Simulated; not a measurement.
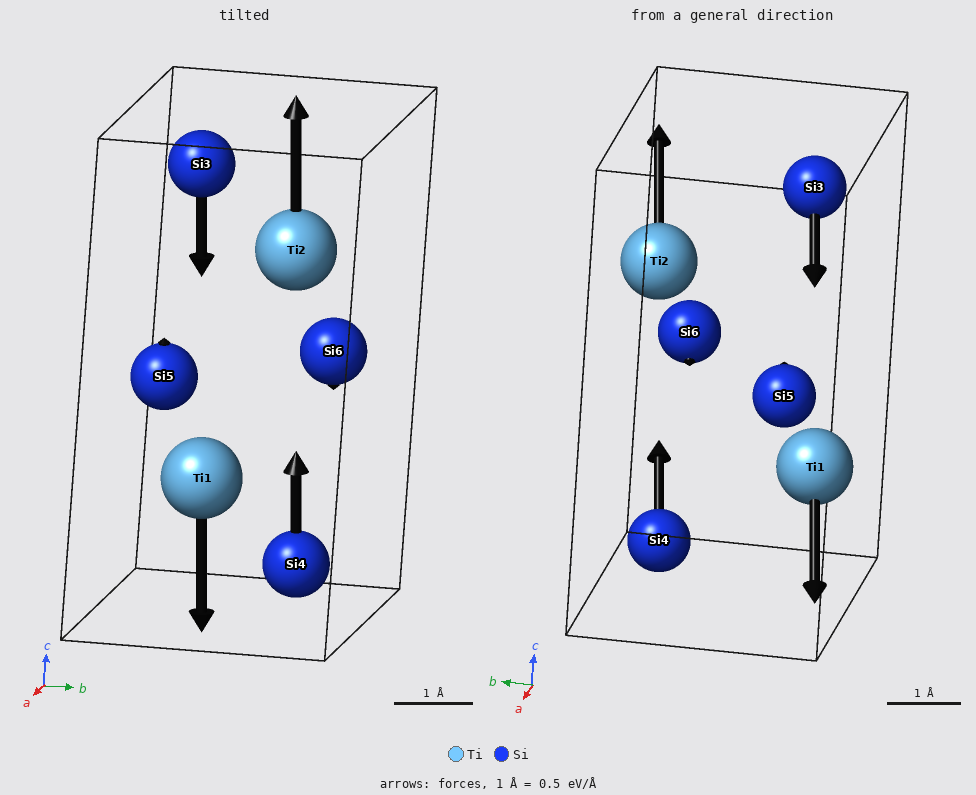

View slightly off an axis and from a general direction, drawn as a spheres-only model. Atoms at the boundary of the cell (the run's own, in a reduced setting) (the box) are drawn once for each face, edge or corner they touch. The arrows are the computed forces on the atoms.

System: TiSi$_{2}$. Method used: unnamed code, DFT PBEsol, scalar-relativistic, plane waves, PAW. It ran with 420 eV cutoff, k-points about 0.13 Å⁻¹ apart, Gaussian smearing of 0.15 eV, no spin polarisation.

Would an optimiser stop at this geometry?

No. The atoms still feel forces of up to about 0.79 eV/Å, far above a usual threshold of 0.01 to 0.03 eV/Å.

Which atom feels the largest force?

Ti1 and Ti2, about 0.79 eV/Å.

The structure was taken from a structure listed in the Materials Project. The cell was then strained or its atoms displaced on purpose. An electronic-structure calculation with the program was run on it.

The PBEsol single point behind this (6 atoms in its input) took 33 s of wall time on one thread of Intel Xeon Platinum 8488C (Sapphire Rapids), with a peak memory of 0.97 GiB. The host was shared with other jobs. The program was a development build.
